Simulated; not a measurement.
Read the following structure.

```
CELL_PARAMETERS angstrom
7.02585 0.00000 0.00000
0.00000 7.02585 0.00000
0.00000 0.00000 7.02585
ATOMIC_POSITIONS crystal
Na 0.25000 0.75000 0.75000
Na 0.25000 0.25000 0.75000
Te 0.00000 0.00000 0.00000
Na 0.25000 0.25000 0.25000
Na 0.25000 0.75000 0.25000
Te 0.00000 0.50000 0.50000
Na 0.75000 0.75000 0.25000
Na 0.75000 0.25000 0.25000
Te 0.50000 0.00000 0.50000
Na 0.75000 0.25000 0.75000
Na 0.75000 0.75000 0.75000
Te 0.50000 0.50000 0.00000
```

**Summarise the structure in words.**

The stoichiometry is Na₂Te. It takes space group Fm-3m (No. 225) on a face-centred cubic lattice. Prototype: antifluorite. One cell contains 8 Na, 4 Te, 12 atoms in all. Na bonds to four Te in a tetrahedral arrangement at 3.04 Å. Te bonds to eight Na in a cubic arrangement at 3.04 Å. The bonds build a three-dimensional framework.

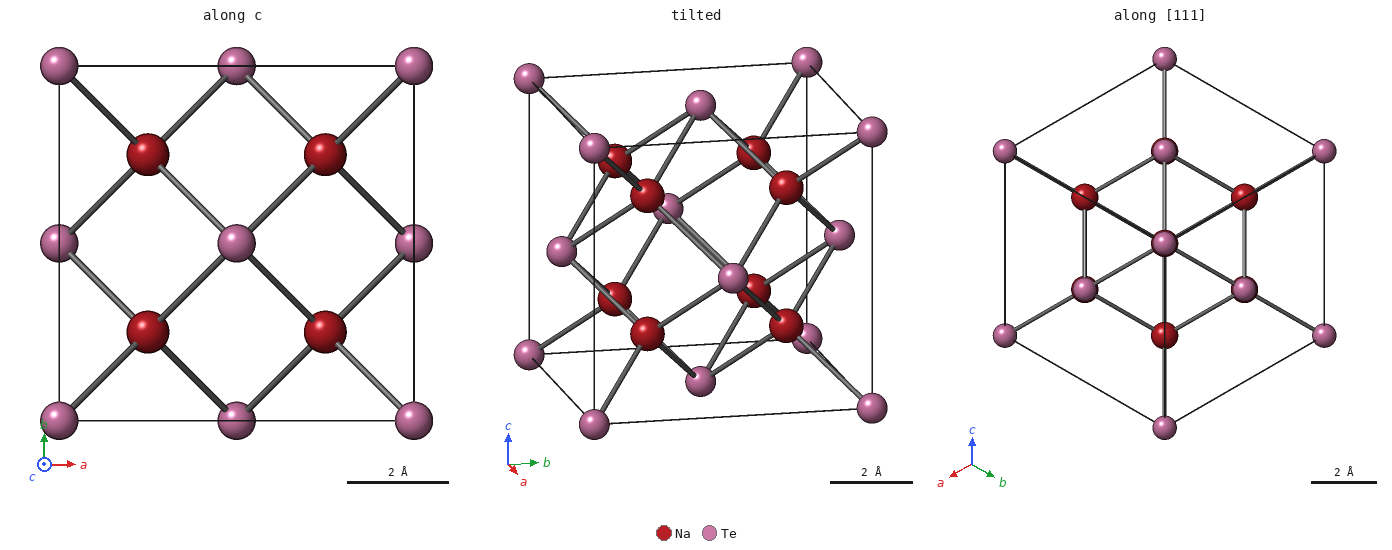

Ball-and-stick representation of a periodic structure, projected along the c axis, slightly off an axis and along [111]. Atoms at the boundary of the conventional unit cell (the box) are drawn once for each face, edge or corner they touch. Colours: sodium red, tellurium pink.

The model was built from a structure based on an entry of the Crystallography Open Database. The cell was then strained or its atoms displaced on purpose. It was the input of a calculation with the program.

Run time: the PBE single point behind this (3 atoms in its input) needed 1.5 s (wall time) on one thread of Arm Neoverse V2. Command: `dft run input.yaml --threads 1 --pin off --max-ram 2560MiB --backend cpu --events-out ev --progress --plain --runs-dir out`. The host was shared with other jobs. The program was a development build.
